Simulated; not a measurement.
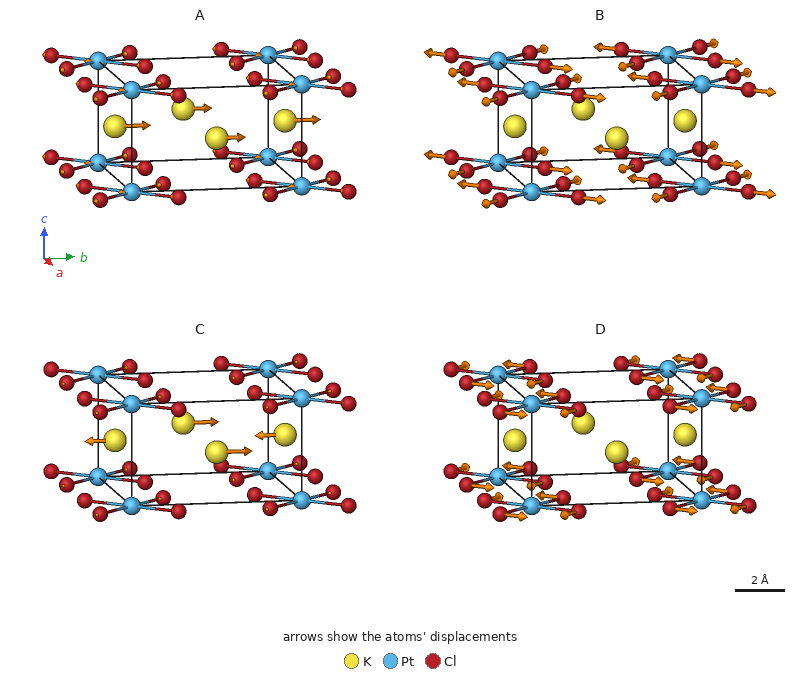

Four optical modes of solid K₂PtCl₄ at the zone centre, in no order (one member of each degenerate set). The orange arrows are the displacements of the atoms (eigenvector over the root of the mass), of arbitrary overall length and sign. Style: ball-and-stick. Shown: the cell of the calculation, slightly off an axis. Only the shorter bonds are drawn.

Method: DFT PBE, scalar-relativistic, plane waves, PAW. Set-up: plane-wave cutoff 420 eV; k-point mesh 4 × 4 × 6; occupations gaussian; smearing width 0.05 eV; no spin polarisation.

Frequencies are those without the non-analytic (LO–TO) term.

### Order them from the lowest to the highest frequency (imaginary ones first).

A (75 cm⁻¹), C (95 cm⁻¹), D (180 cm⁻¹), B (316 cm⁻¹). A, E_u: The kinetic energy is shared as K 77 %, Pt 17 %, Cl 6 %. C, E_u: The Pt atoms hardly move; the kinetic energy is shared as K 99 %, Cl 1 %. D, B₁g: The K and Pt atoms stay at rest; atoms of one kind move against one another, with no net shift of their sublattice. B, A₁g: The K and Pt atoms stay at rest; atoms of one kind move against one another, with no net shift of their sublattice; it stretches short Cl–Pt bonds (2.33 Å).

Cost: the PBE phonon run behind this needed 30 s of wall time on 2 threads of Intel Xeon 6975P-C (Granite Rapids), with a peak memory of 0.73 GiB. Launch command: `dft run input.yaml --threads 2 --pin off --max-ram 5120MiB --backend cpu --events-out ev --progress --plain --runs-dir out`. The host was shared, and the program was a development build.
